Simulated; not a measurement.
Run report: MoSi₂, band-structure calculation (part 2 of 2)

MoSi₂ (I4/mmm, 3 atoms in the cell); DFT, PBE, PAW with the program's default frozen-core files, scalar-relativistic, no spin polarisation; cutoff 420 eV, 16×16×16 k-mesh, Fermi–Dirac smearing of 0.08 eV. The structure derives from an entry of the Crystallography Open Database. It belongs to a series of runs on one base structure; here: PAW files in place of LAPW.

Geometry of the input (Å; fractional positions):
```
-1.6000  1.6000  3.9305
1.6000  -1.6000  3.9305
1.6000  1.6000  -3.9305
Si 0.3330  0.3330  0.0000
Si 0.6670  0.6670  0.0000
Mo 0.0000  0.0000  0.0000
```

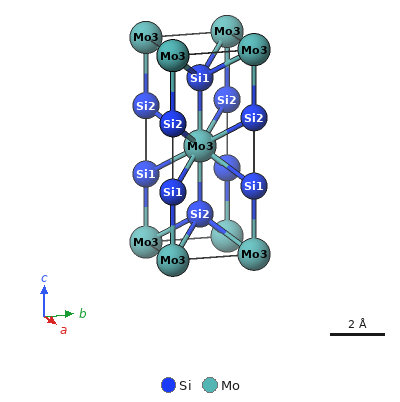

Fig. 1: The structure as given in the input (ball-and-stick view of the cell 2 times as large as that of the calculation, set on its symmetry axes, seen slightly off an axis; atoms are numbered from 1 in the order of the input).

What the program printed, continued
```
  k-point 1: bands = ["-44.7501", "-18.9121", "-18.8225", "-18.8211", "2.6464", "9.7550", "12.0771", "13.0020", "13.0138", "13.8019", "15.9473", "18.6845", "19.3288", "19.4226", "19.6746"]
  k-point 2: bands = ["-44.7461", "-18.9067", "-18.8494", "-18.8445", "3.0026", "10.0520", "11.4971", "12.2923", "13.1114", "14.3802", "14.9208", "18.2407", "19.3466", "19.6106", "19.7879"]
  k-point 348: bands = ["-44.7509", "-18.9381", "-18.8145", "-18.8145", "4.3463", "5.9870", "12.4861", "13.6997", "15.3966", "15.3966", "15.4588", "15.4588", "16.5295", "20.6026", "21.1419"]
--- Löwdin populations: 3 sites ---
  site symbol       q [e]
     0     Si      3.8602
     1     Si      3.8602
     2     Mo     14.0702
  spilling = 0.009517 (of n_electrons = 22.000000)
--- Bader charges: 3 sites ---
  site symbol  charge [e]  shift [e]
     0     Si     -0.0672     0.0022
     1     Si     -0.0672     0.0022
     2     Mo      0.1343     0.0045
  estimated error of the sums over rays = 6.0e-4 e
```

File bader_charges.tsv
```
# site	symbol	x_ang	y_ang	z_ang	partial_charge_e	electrons	volume_ang3	relative_density_drop	shared_charge_e	partial_wave_shift_e
# quadrature_error_electrons = 6.0e-4
0	Si	0.0000	0.0000	2.6177	-0.06717	14.06717	12.84	-	-0.06717	0.00224
1	Si	0.0000	0.0000	5.2433	-0.06716	14.06716	12.84	-	-0.06716	0.00224
2	Mo	0.0000	0.0000	0.0000	0.13433	41.86567	14.57	-	0.13433	0.00447
```

File dos.tsv
```
# E-E_F[eV]	g_bin_mean(E)[states/eV]	N(E)
# format = dft-dos/2
# fermi_ev = 15.976857
# fermi_mp_grid = 16 16 16
# fermi_mp_shift = 0 0 0
# tetrahedron_fermi_ev = 15.973895
# g_bin_mean(E): the states in a bin one row spacing wide, centred on E, divided by that spacing. States that the method places at a single energy (under output.dos.method: tetrahedron, those of a tetrahedron whose four corners have one energy) are counted whole in the row whose bin holds that energy (on the edge of two bins, in the lower row). The sum of g_bin_mean over a run of rows, times the row spacing, is the number of states from half a spacing under the first of them to half a spacing over the last (a plain sum, not the trapezoid rule).
-14.000000	0.000000e0	8.000000e0
-13.800000	0.000000e0	8.000000e0
-13.600000	0.000000e0	8.000000e0
-13.400000	3.823774e-2	8.000683e0
-13.200000	1.208860e-1	8.018167e0
-13.000000	1.700064e-1	8.047578e0
-12.800000	2.120437e-1	8.086130e0
-12.600000	2.498969e-1	8.132208e0
-12.400000	2.875266e-1	8.186127e0
-12.200000	3.237541e-1	8.247126e0
-12.000000	3.653697e-1	8.315886e0
-11.800000	4.118103e-1	8.393446e0
-11.600000	4.827705e-1	8.483150e0
-11.400000	5.018125e-1	8.582321e0
-11.200000	5.070800e-1	8.683349e0
-11.000000	5.155468e-1	8.785647e0
-10.800000	5.241660e-1	8.889438e0
-10.600000	5.348552e-1	8.995541e0
-10.400000	5.452087e-1	9.103324e0
-10.200000	5.613578e-1	9.213864e0
-10.000000	5.979800e-1	9.328431e0
-9.800000	7.867794e-1	9.467076e0
-9.600000	6.973402e-1	9.620864e0
-9.400000	6.664689e-1	9.751690e0
-9.200000	8.789185e-1	9.895075e0
-9.000000	1.188798e0	1.013124e1
-8.800000	7.262632e-1	1.030517e1
-8.600000	1.046132e0	1.047079e1
-8.400000	9.612113e-1	1.068992e1
-8.200000	8.323691e-1	1.086569e1
-8.000000	7.613323e-1	1.102488e1
-7.800000	7.026145e-1	1.117095e1
-7.600000	6.435054e-1	1.130530e1
-7.400000	5.843728e-1	1.142827e1
-7.200000	5.361675e-1	1.154008e1
-7.000000	4.950182e-1	1.164231e1
-6.800000	4.801283e-1	1.173969e1
-6.600000	4.573793e-1	1.183279e1
-6.400000	5.388763e-1	1.192854e1
-6.200000	9.983979e-1	1.207256e1
-6.000000	1.451870e0	1.233358e1
-5.800000	1.295064e0	1.261041e1
-5.600000	1.085153e0	1.284865e1
-5.400000	1.107621e0	1.305835e1
-5.200000	1.247823e0	1.329557e1
-5.000000	1.139290e0	1.355480e1
-4.800000	6.170695e-1	1.371935e1
-4.600000	5.906905e-1	1.383093e1
-4.400000	8.798565e-1	1.397532e1
-4.200000	9.883838e-1	1.416361e1
-4.000000	1.216281e0	1.438098e1
-3.800000	1.803405e0	1.466987e1
-3.600000	1.653127e0	1.504677e1
-3.400000	1.293049e0	1.533402e1
-3.200000	1.617184e0	1.560094e1
-3.000000	2.051539e0	1.598396e1
-2.800000	2.759759e0	1.646407e1
-2.600000	3.541634e0	1.704828e1
-2.400000	4.239712e0	1.785117e1
-2.200000	4.584788e0	1.874044e1
-2.000000	3.762990e0	1.962043e1
-1.800000	2.283348e0	2.024378e1
-1.600000	1.601884e0	2.059307e1
-1.400000	1.275109e0	2.088541e1
-1.200000	1.039779e0	2.111213e1
-1.000000	9.680436e-1	2.130899e1
-0.800000	9.760371e-1	2.150207e1
-0.600000	1.032994e0	2.170384e1
-0.400000	5.934736e-1	2.188878e1
-0.200000	2.481589e-1	2.195076e1
0.000000	2.555224e-1	2.200074e1
0.200000	2.871413e-1	2.205451e1
0.400000	5.793992e-1	2.213214e1
0.600000	6.930813e-1	2.226684e1
0.800000	8.509929e-1	2.242306e1
1.000000	8.716415e-1	2.259426e1
1.200000	1.022769e0	2.277953e1
1.400000	1.281917e0	2.300850e1
1.600000	1.719866e0	2.330052e1
1.800000	2.118539e0	2.369030e1
2.000000	2.599347e0	2.416286e1
2.200000	2.745501e0	2.469993e1
2.400000	2.288503e0	2.521945e1
2.600000	1.672188e0	2.561991e1
2.800000	1.365933e0	2.590949e1
3.000000	1.416503e0	2.618770e1
3.200000	1.566684e0	2.647560e1
3.400000	2.211665e0	2.685043e1
3.600000	2.191304e0	2.731089e1
3.800000	1.852260e0	2.771387e1
4.000000	1.886838e0	2.807933e1
4.200000	2.126326e0	2.847882e1
4.400000	2.041554e0	2.891368e1
4.600000	1.364897e0	2.925622e1
4.800000	9.180231e-1	2.947501e1
5.000000	7.423439e-1	2.963979e1
5.200000	5.281464e-1	2.976784e1
5.400000	3.787533e-1	2.985522e1
5.600000	3.251334e-1	2.992637e1
5.800000	1.688044e-1	2.997740e1
6.000000	4.763268e-2	2.999633e1
6.200000	3.294165e-3	2.999999e1
6.400000	0.000000e0	3.000000e1
6.600000	0.000000e0	3.000000e1
6.800000	0.000000e0	3.000000e1
7.000000	0.000000e0	3.000000e1
7.200000	0.000000e0	3.000000e1
7.400000	0.000000e0	3.000000e1
7.600000	0.000000e0	3.000000e1
7.800000	0.000000e0	3.000000e1
8.000000	0.000000e0	3.000000e1
```

File rho_z.tsv
```
# z_ang	rho[e/angstrom^3]
# format = dft-planar-average/11
# lattice	-1.600000000	1.600000000	3.930500000
# lattice	1.600000000	-1.600000000	3.930500000
# lattice	1.600000000	1.600000000	-3.930500000
# sites	3
# site	14	0.000000000	0.000000000	2.617713000
# site	14	0.000000000	0.000000000	5.243287000
# site	42	0.000000000	0.000000000	0.000000000
0.000000	8.573408e-1
0.141728	8.512853e-1
0.283455	8.330427e-1
0.425183	8.025554e-1
0.566911	7.602506e-1
0.708639	7.075946e-1
0.850366	6.473753e-1
0.992094	5.834465e-1
1.133822	5.200467e-1
1.275550	4.610655e-1
1.417277	4.095258e-1
1.559005	3.672796e-1
1.700733	3.348755e-1
1.842460	3.117020e-1
1.984188	2.964829e-1
2.125916	2.879244e-1
2.267644	2.851671e-1
2.409371	2.879244e-1
2.551099	2.964829e-1
2.692827	3.117020e-1
2.834555	3.348755e-1
2.976282	3.672796e-1
3.118010	4.095258e-1
3.259738	4.610655e-1
3.401465	5.200467e-1
3.543193	5.834465e-1
3.684921	6.473753e-1
3.826649	7.075946e-1
3.968376	7.602506e-1
4.110104	8.025554e-1
4.251832	8.330427e-1
4.393560	8.512853e-1
```

File v_z.tsv
```
# z_ang	v_es[eV]	v_tot[eV]
# format = dft-planar-average/11
# xc	pbe
# density_cutoff_ev	1680
# datasets	Si=:simpson_from_first_knot:soft	Mo=:simpson_from_first_knot:soft
# lattice	-1.600000000	1.600000000	3.930500000
# lattice	1.600000000	-1.600000000	3.930500000
# lattice	1.600000000	1.600000000	-3.930500000
# sites	3
# site	14	0.000000000	0.000000000	2.617713000
# site	14	0.000000000	0.000000000	5.243287000
# site	42	0.000000000	0.000000000	0.000000000
0.000000	-6.092445e0	-2.053605e1
0.141728	-5.881980e0	-2.028485e1
0.283455	-5.258043e0	-1.953910e1
0.425183	-4.243187e0	-1.832219e1
0.566911	-2.874694e0	-1.667238e1
0.708639	-1.203497e0	-1.464476e1
0.850366	7.074795e-1	-1.231792e1
0.992094	2.783180e0	-9.801496e0
1.133822	4.933842e0	-7.232149e0
1.275550	7.052245e0	-4.753462e0
1.417277	9.018997e0	-2.490757e0
1.559005	1.072243e1	-5.371243e-1
1.700733	1.209049e1	1.050864e0
1.842460	1.311171e1	2.255492e0
1.984188	1.381872e1	3.092071e0
2.125916	1.423881e1	3.582375e0
2.267644	1.437789e1	3.742384e0
2.409371	1.423881e1	3.582375e0
2.551099	1.381872e1	3.092071e0
2.692827	1.311171e1	2.255492e0
2.834555	1.209049e1	1.050864e0
2.976282	1.072243e1	-5.371243e-1
3.118010	9.018997e0	-2.490757e0
3.259738	7.052245e0	-4.753462e0
3.401465	4.933842e0	-7.232149e0
3.543193	2.783180e0	-9.801496e0
3.684921	7.074795e-1	-1.231792e1
3.826649	-1.203497e0	-1.464476e1
3.968376	-2.874694e0	-1.667238e1
4.110104	-4.243187e0	-1.832219e1
4.251832	-5.258043e0	-1.953910e1
4.393560	-5.881980e0	-2.028485e1
```

Key numbers

```csv
quantity,value
outcome,converged
space group (tolerance 0.01 Å),I4/mmm (139)
electrons treated,22
free energy,−6229.1197 eV
Fermi energy,15.977 eV
pressure,2.25 GPa
field gradient V_zz (10²¹ V/m²),"Si −1.17, Si −1.17, Mo −5.83"
electronic character,metal
largest force (length of the vector),0.280 eV/Å
hardware,"1 thread of Intel Xeon @ 2.90GHz (Ice Lake), 192 GiB of memory available, shared host"
wall time,53 s
peak memory,0.57 GiB
```

Remarks

The program warns: the field gradients leave out spin–orbit coupling.
